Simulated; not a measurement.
# Geometry relaxation of Ni₈H (part 2 of 3)

Ni₈H (slab, 9 atoms in the cell); DFT PBE+D3(BJ), scalar-relativistic, plane waves, PAW, spin-polarised; cutoff 420 eV, 7×13×1 k-mesh, Gaussian smearing of 0.1 eV, collinear spins. The structure derives from an entry of the Crystallography Open Database. The input holds or restrains some coordinates.

Geometry of the input (Å; fractional positions):
```
4.9189  0.0000  0.0000
-1.2297  2.1299  0.0000
0.0000  0.0000  25.0244
Ni 0.3333  0.3333  0.3397
Ni 0.8333  0.3333  0.3397
Ni 0.6667  0.6667  0.4199
Ni 0.1667  0.6667  0.4199
Ni 0.0000  0.0000  0.5002
Ni 0.5000  0.0000  0.5002
Ni 0.3333  0.3333  0.5804
Ni 0.8333  0.3333  0.5804
H  0.3333  0.8333  0.6188
```

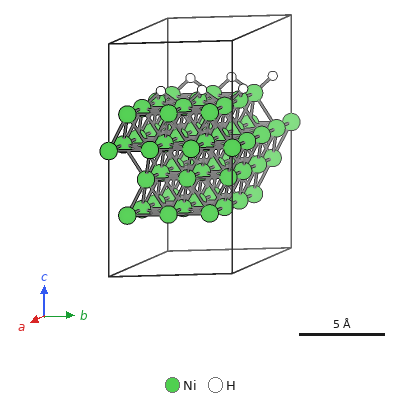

The geometry at step 9 of the log (ball-and-stick view of the 2 × 3 repeat of the cell, with the vacuum cut short, seen slightly off an axis).

Output, continued
```
relax step   6: F+E_penalty+E_count = -46734.45730586 eV  Δ(F+E_penalty+E_count) = -8.412e-3 eV  max|allowed force component| = 1.715e-1 eV/Å  Δτ_max = 0.1951 Å  (13 SCF iters, accepted)
SCF 7 converged in 8 iterations: F = -46734.479200 eV  dr2 = 1.23e-5
relax step   7: F+E_penalty+E_count = -46734.47919955 eV  Δ(F+E_penalty+E_count) = -2.189e-2 eV  max|allowed force component| = 3.108e-1 eV/Å  Δτ_max = 0.1956 Å  (8 SCF iters, dr2 threshold 1.39e-5 eV, accepted)
SCF 8 converged in 9 iterations: F = -46734.533355 eV  dr2 = 2.87e-5
relax step   8: F+E_penalty+E_count = -46734.53335530 eV  Δ(F+E_penalty+E_count) = -5.416e-2 eV  max|allowed force component| = 2.215e-1 eV/Å  Δτ_max = 0.1931 Å  (9 SCF iters, dr2 threshold 9.66e-5 eV, accepted)
SCF 9 converged in 9 iterations: F = -46734.550105 eV  dr2 = 9.44e-6
relax step   9: F+E_penalty+E_count = -46734.55010503 eV  Δ(F+E_penalty+E_count) = -1.675e-2 eV  max|allowed force component| = 1.361e-1 eV/Å  Δτ_max = 0.1770 Å  (9 SCF iters, dr2 threshold 2.49e-5 eV, accepted)
SCF 10 converged in 10 iterations: F = -46734.554971 eV  dr2 = 1.83e-6
relax step  10: F+E_penalty+E_count = -46734.55497066 eV  Δ(F+E_penalty+E_count) = -4.866e-3 eV  max|allowed force component| = 1.933e-2 eV/Å  Δτ_max = 0.0463 Å  (10 SCF iters, dr2 threshold 7.00e-6 eV, accepted)
iter 1 solved again at ethr=4.96e-11 eV; its pass at ethr=3.10e-3 eV (dr2=7.19e-8 eV) is discarded
SCF iter   1: F=—  HF=-46734.554973 eV  |F-HF|=—  |Δ(HF+E_count)|=         —  Δρ=5.62e-6 (↑2.19e-6 ↓5.62e-6)  dr2=7.21e-8  dr2_m=1.58e-8  M=4.750 μB ∫|m|=5.444 μB  β_m=1.00  ethr=4.96e-11  p=-0.002 e·Å  D=-1.08e-3 V/Å  ΔV_dip=0.03 eV  dr2_dipole=3.76e-10  V_vac-E_F(+/−)=5.12/5.09 eV  ⟨swp⟩=1.0  Hψ=20240  notcnv=0
efield: sawtooth ramp at fractional position 0.9292 (handed on by an earlier solve), width 0.1000; the density the first Hamiltonian is built on has a dipole p = -0.002 e·Å; the dipole correction subtracts the counter field D = -1.08e-3 V/Å, which shifts the + side's vacuum level by +0.03 eV against the − side's; the planar-averaged density in the ramp window peaks in size at 4.7e-6 e/Å³
preconditioner: auto → LDOS  [metal: Δε(μ)=0.002 eV  Ē_g=7.754 eV  σ=0.100 eV  W_gap=0.01  n_scr=22 (ndim 8)  ℏωp=20.6 eV  f_vac=0.625  D(μ)=13.53/eV (n_scr^D=134)]
spin=Collinear: LDOS preconditioning applied to the charge; magnetization (m = ρ↑ − ρ↓) channel mixes plain (no charge-response kernel on spin).
SCF iter   2: F=—  HF=-46734.554973 eV  |F-HF|=—  |Δ(HF+E_count)|=   7.26e-9  Δρ=9.29e-7 (↑9.29e-7 ↓6.62e-7)  dr2=2.51e-9  dr2_m=6.93e-10  M=4.750 μB ∫|m|=5.444 μB  β_m=0.32  ethr=4.96e-11  p=-0.002 e·Å  D=-1.08e-3 V/Å  ΔV_dip=0.03 eV  dr2_dipole=1.04e-11  V_vac-E_F(+/−)=5.12/5.09 eV  ⟨swp⟩=2.0  Hψ=12007  notcnv=0
density mixer auto → msr1: a metal under ldos (density of states about μ 3.40 of a free-electron gas's, 48 screened modes)
SCF iter   3: F=—  HF=-46734.554973 eV  |F-HF|=—  |Δ(HF+E_count)|=   1.17e-8  Δρ=5.91e-6 (↑1.24e-6 ↓5.91e-6)  dr2=3.61e-7  dr2_m=1.41e-8  M=4.750 μB ∫|m|=5.444 μB  β_m=0.57  ethr=1.73e-12  p=-0.002 e·Å  D=-1.08e-3 V/Å  ΔV_dip=0.03 eV  dr2_dipole=8.01e-8  V_vac-E_F(+/−)=5.12/5.09 eV  ⟨swp⟩=2.4  Hψ=14475  notcnv=0
SCF iter   4: F=-46734.554973 eV  HF=-46734.554973 eV  |F-HF|=8.34e-8  |Δ(HF+E_count)|=   6.65e-9  Δρ=2.60e-6 (↑4.27e-7 ↓2.60e-6)  dr2=7.11e-8  dr2_m=3.19e-9  M=4.750 μB ∫|m|=5.444 μB  ethr=1.73e-12  p=-0.002 e·Å  D=-1.08e-3 V/Å  ΔV_dip=0.03 eV  dr2_dipole=1.75e-8  V_vac-E_F(+/−)=5.12/5.09 eV  ⟨swp⟩=9.7  Hψ=57737  notcnv=0
SCF 11 converged in 4 iterations: F = -46734.554973 eV  dr2 = 7.11e-8
relax step  11: F+E_penalty+E_count = -46734.55497263 eV  Δ(F+E_penalty+E_count) = -1.973e-6 eV  max|allowed force component| = 1.931e-2 eV/Å  Δτ_max = 0.0000 Å  (4 SCF iters, accepted)
```

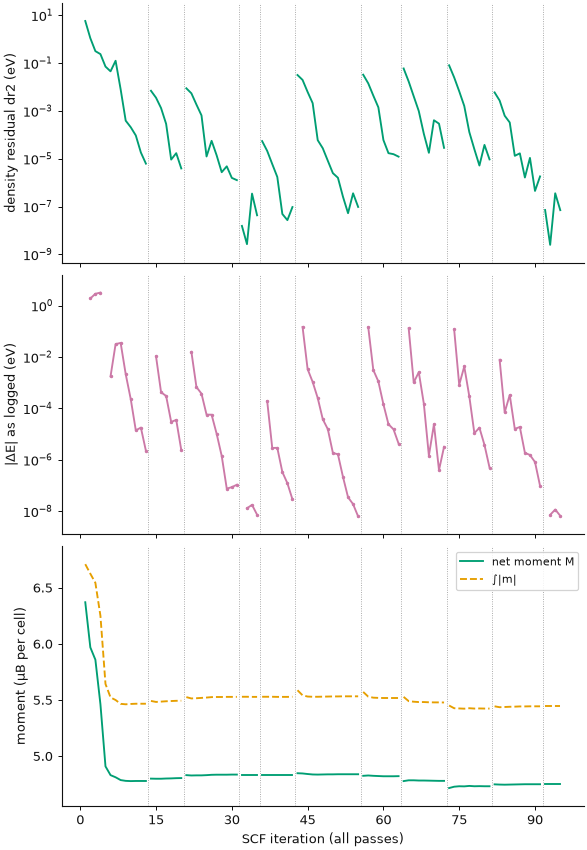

Convergence of the self-consistent field: density residual dr2, size of the energy change and magnetic moment against the SCF iteration. The dotted lines part the SCF passes of the relaxation: geometry steps, rejected trials and re-solves on a re-selected basis. The 11 passes take 4 to 13 iterations each, 95 in all. The net moment goes from 6.4 to 4.8 μB per cell.

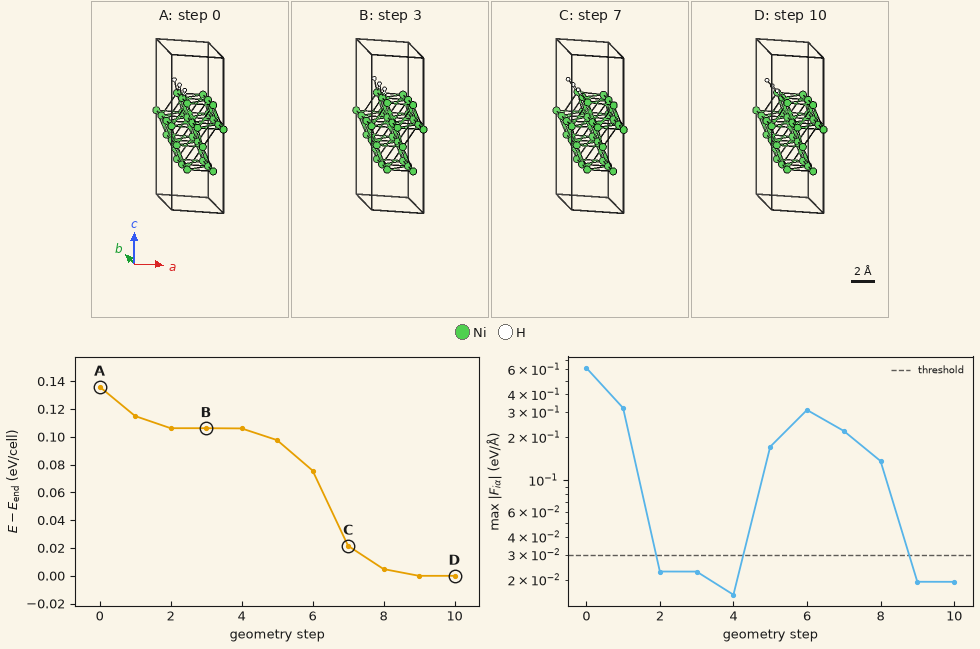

Frames of the restrained relaxation (ball-and-stick view of the 1 × 3 repeat of the cell, with the vacuum cut short, seen slightly off an axis) above the curves, on which the letters mark them (the first geometry is step 0 here and step 1 in the log).

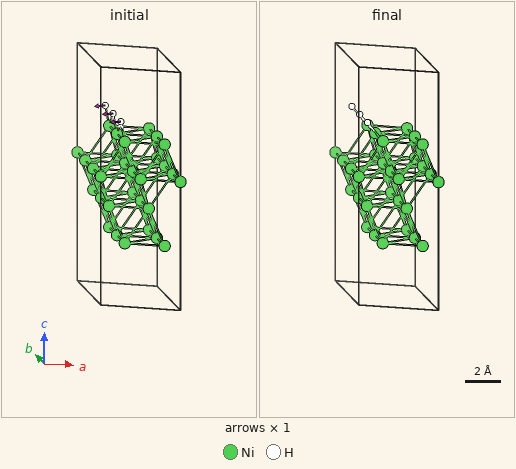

Before (left) and after (right) the restrained relaxation, at one scale (ball-and-stick view of the 1 × 3 repeat of the cell, with the vacuum cut short, seen slightly off an axis). The pink arrows give the displacements, at true length. After 10 geometry steps the energy has fallen by 0.136 eV per cell of the calculation. Largest force component: 0.61 eV/Å at the start, 0.019 eV/Å at the end. The atom that moves furthest is H9 (0.67 Å). By element the largest moves are H 0.67 Å, Ni 0.04 Å. The lattice vectors keep their values. Among the contacts that change: Ni8–H9 2.336 → 1.729 Å, Ni7–H9 1.560 → 1.669 Å, Ni5–Ni7 2.459 → 2.507 Å, Ni6–Ni7 2.459 → 2.481 Å. New near contacts form: Ni8–H9 (2.34 → 1.73 Å). Among the angles that change: Ni7–H9–Ni7 104.0° → 94.9°. (Atoms are counted from 1 in the order of the input.)

```
WARN: The output density's exchange-correlation potential varies sharply where the density is thin. Do not read a vacuum level from v_tot or v_xc, or from such a field of the output density. On a cell that repeats whose density bears no net charge and no dipole along the vacuum's axis use v_es (v_loc + v_h of the components); under efield.dipole_correction with no amplitude use v_es + v_field, which holds any external_charges[].barrier, or the levels of the report's work_function block, which leave it out; under a non-zero efield.amplitude the vacuum is tilted and has no level; on a cell that repeats and bears such a dipole with no correction it is tilted too, and efield.dipole_correction with no amplitude gives each side of its ramp a level where efield: is served; in a cell that repeats whose density bears a net charge (total_charge, or a fill off its count) it is curved and has none; of a slab under crystal.periodic whose density bears no net charge use v_es, which has a level on each side, short of where the two are joined; of another it falls or rises all the way out and has none; of a slab beside external_charges read slab_vacuum_level instead, which it has where they leave it neutral. The grid or the basis barely resolves most such structure, and the values can differ between equally converged runs; as a rule a tighter scf.convergence.dr2_threshold does not remove it. Where the density itself ripples (under the LDA too) a higher basis.ecutwfc lessens it. The files hold the spikes' plane waves up to the density's cutoff. Files: v_tot_of_output_density and the like, and their columns of v_z.tsv (output.write_potential); v_xc_of_output_density and the like, and their columns of v_comp_z.tsv (output.write_potential_components). Measured: with its Gaussian average of σ = 0.25 Å subtracted twice, the exchange-correlation potential is over 0.1 eV at 14 of the grid points where the equally averaged density (valence and model cores) is under 1e-3 e/Å³, and 0.122 eV at the most among them, at an averaged density of 4.8e-9 e/Å³. The input density's (outcome.potential() and, of a run that writes arrays, v_tot and v_xc) is over 0.1 eV, so measured, at 5 points of its own thin density, 0.144 eV at the most. See output.write_potential in the manual, Limitations
SCF converged after 4 iterations
Magnetization: 4.7503 μB (74.8752 up, 70.1248 down)
Absolute magnetization: 5.4500 μB (∫|ρ↑−ρ↓|, with the PAW one-centre terms)
Spin contamination: 0.0656 ħ² per cell (⟨S²⟩ above its minimum at these occupations)
Per-site moments (μB) at R_I (Å): [(0.7027177297454072, 1.0145227058206039), (0.7172530098324251, 1.0145227058206039), (0.715152853370166, 1.011014536143917), (0.7085472578327681, 1.0103636665026614), (0.7208466813768541, 1.0103636665026614), (0.6280943334986572, 1.0118633216859731), (0.31088430264054623, 0.6883196132932189), (0.49150014834657296, 0.7131838560043671), (-0.005069774905124625, 0.6883196132932189)]
Free energy (F): -46734.554973 eV
Harris-Foulkes:  -46734.554973 eV  (|F-HF|=8.34e-8)
Internal energy: -46734.487330 eV  (E = F + TS)
E sigma→0 (E₀):  -46734.521151 eV
Entropy (-TS):   -0.067642 eV (-7.516 meV/atom)
Fermi energy:    2.735321 eV
Dipole field:    D = -0.001240 V/Å  (p = -0.001796 e·Å, saw-weighted, corrected)
Work function:   Φ+ = 5.1233 eV   Φ− = 5.0923 eV
Levels:          The Fermi level and band energies are counted from a zero that moves with the ramp; work functions are not
--- Per-component energies (eV) ---
  E_band       = -4492.514878
  E_kinetic    = 2271.821800
  E_local      = -381044.175039  (includes V_loc(G=0)·N_el)
  E_nonlocal   = 5091.468013
  E_hartree    = 187140.764817
  E_xc         = -685.387714
  E_vxc        = -883.597775  (∫ρ·V_xc dr)
  E_paw        = -13042.259288  (= ΣΔE_a)
  E_vpaw       = -4209.491252  (= ΣTr[D̂ρ^β])
  E_aug_tail   = 0.003184  (compensation charges beyond the density's cutoff)
  E_efield     = 0.000001  (sawtooth field / dipole correction)
  E_vefield    = -0.080548  (∫n·V_field dr)
  E_ewald      = 153536.175247
  E_disp       = -2.898351  (pairwise vdW)
  E_smearing   = -0.067642  (= −TS)
  E_closure    = -0.000000  (closes the sum)
  Σ components = -46734.554973   (vs F -46734.554973, Δ=0.00e0)
--- Forces (eV/Å), atoms counted from 1 ---
  atom   1  Ni     0.00691743     0.00201660     0.02001614
  atom   2  Ni    -0.00472954    -0.00209394     0.00332595
  atom   3  Ni    -0.02670541    -0.01382642    -0.03863387
  atom   4  Ni     0.02483087     0.01434485     0.00565684
  atom   5  Ni    -0.00746368    -0.00523269    -0.00194792
  atom   6  Ni     0.00119832     0.00110249     0.00129922
  atom   7  Ni     0.01931237     0.01323807     0.00980919
  atom   8  Ni    -0.01039398    -0.00604995     0.00941109
  atom   9  H     -0.00296733    -0.00349958    -0.00886554
  max |Σ_I F_I| component: 7.11e-5 eV/Å
--- Band table (eV; the first three rows and the last of 92) ---
  k-point 0 ↑: bands = ["-101.0488", "-101.0210", "-101.0039", "-100.9069", "-100.7569", "-100.7236", "-100.5728", "-100.5420", "-61.5211", "-61.4892", "-61.4610", "-61.4008", "-61.3753", "-61.3717", "-61.3250", "-61.3195", "-61.3172", "-61.2971", "-61.2889", "-61.2269", "-61.2157", "-61.1544", "-61.1524", "-61.1121", "-61.1031", "-61.0313", "-60.9894", "-60.9711", "-60.9631", "-60.9564", "-60.7492", "-60.6828", "-6.3118", "-5.3821", "-3.8453", "-2.5453", "-2.0851", "-1.9538", "-1.6279", "-1.5323", "-1.4081", "-0.9782", "-0.3774", "-0.0149", "0.1190", "0.1255", "0.2452", "0.2464", "0.2658", "0.3051", "0.3098", "0.4216", "0.5253", "0.5274", "0.5645", "0.5837", "0.5879", "0.6733", "1.0739", "1.1563", "1.4181", "1.4206", "1.6066", "1.6105", "1.7398", "1.7602", "1.9663", "1.9677", "2.0044", "2.1028", "2.1254", "2.1405", "2.1437", "2.2112", "2.3096", "2.4344", "2.5300", "3.2289", "4.3157", "5.0422", "5.2960", "7.4268", "7.5497", "8.1683", "8.3874", "8.9078", "9.1713", "10.0645", "10.2188", "10.5226", "11.4675", "12.3245"]
  k-point 1 ↑: bands = ["-101.0472", "-101.0210", "-101.0030", "-100.9064", "-100.7556", "-100.7234", "-100.5714", "-100.5419", "-61.5155", "-61.4858", "-61.4578", "-61.3996", "-61.3817", "-61.3711", "-61.3343", "-61.3266", "-61.3214", "-61.2952", "-61.2843", "-61.2323", "-61.2221", "-61.1583", "-61.1490", "-61.1174", "-61.1109", "-61.0379", "-60.9885", "-60.9769", "-60.9699", "-60.9561", "-60.7483", "-60.6825", "-6.1085", "-5.1971", "-3.6802", "-2.3911", "-2.0078", "-1.8720", "-1.5479", "-1.4535", "-1.3077", "-0.9330", "-0.4126", "-0.0962", "0.0173", "0.1217", "0.1683", "0.1997", "0.3210", "0.3526", "0.3836", "0.4139", "0.4260", "0.4920", "0.5475", "0.5889", "0.6105", "0.6692", "0.8704", "1.1691", "1.3600", "1.3689", "1.5064", "1.5831", "1.6200", "1.6483", "1.7205", "1.7647", "1.9623", "1.9959", "2.0544", "2.0839", "2.1407", "2.1817", "2.2567", "2.3765", "3.2378", "3.5676", "4.2455", "5.0538", "6.1953", "7.6087", "7.7448", "8.3632", "8.5828", "9.0781", "9.3492", "10.2243", "10.4117", "10.6703", "11.7355", "12.3923"]
  k-point 2 ↑: bands = ["-101.0428", "-101.0209", "-101.0007", "-100.9048", "-100.7521", "-100.7228", "-100.5676", "-100.5415", "-61.5019", "-61.4766", "-61.4506", "-61.4051", "-61.3877", "-61.3755", "-61.3582", "-61.3458", "-61.3292", "-61.2931", "-61.2718", "-61.2519", "-61.2328", "-61.1736", "-61.1435", "-61.1356", "-61.1204", "-61.0550", "-61.0028", "-60.9862", "-60.9784", "-60.9553", "-60.7459", "-60.6815", "-5.5190", "-4.6716", "-3.2286", "-1.9780", "-1.8067", "-1.6485", "-1.3469", "-1.2365", "-1.0960", "-0.8025", "-0.5172", "-0.3078", "-0.2141", "-0.1478", "-0.0009", "0.0885", "0.2086", "0.3072", "0.3484", "0.4266", "0.4725", "0.4945", "0.5901", "0.6220", "0.6516", "0.8334", "0.8971", "0.9628", "1.0601", "1.0928", "1.1999", "1.3043", "1.3758", "1.5694", "1.6218", "1.6798", "1.7982", "1.9389", "1.9650", "1.9984", "2.1258", "2.1498", "2.2221", "3.0033", "3.7736", "4.1578", "4.5713", "5.4602", "7.2992", "8.1405", "8.3391", "8.9925", "9.1771", "9.5932", "9.9197", "10.8197", "10.9865", "11.1408", "12.0222", "13.0737"]
```

A run of the PBE+D3(BJ) relaxation behind this (9 atoms in its input) took 7.6 min (wall time) on 4 threads of Intel Xeon 6975P-C (Granite Rapids), with a peak memory of 2 GiB. Launch command: `dft run input.yaml --threads 4 --pin off --max-ram 10240MiB --backend cpu --events-out ev --progress --plain --runs-dir out`. The host was shared, so the time is rough. The program was a development build.
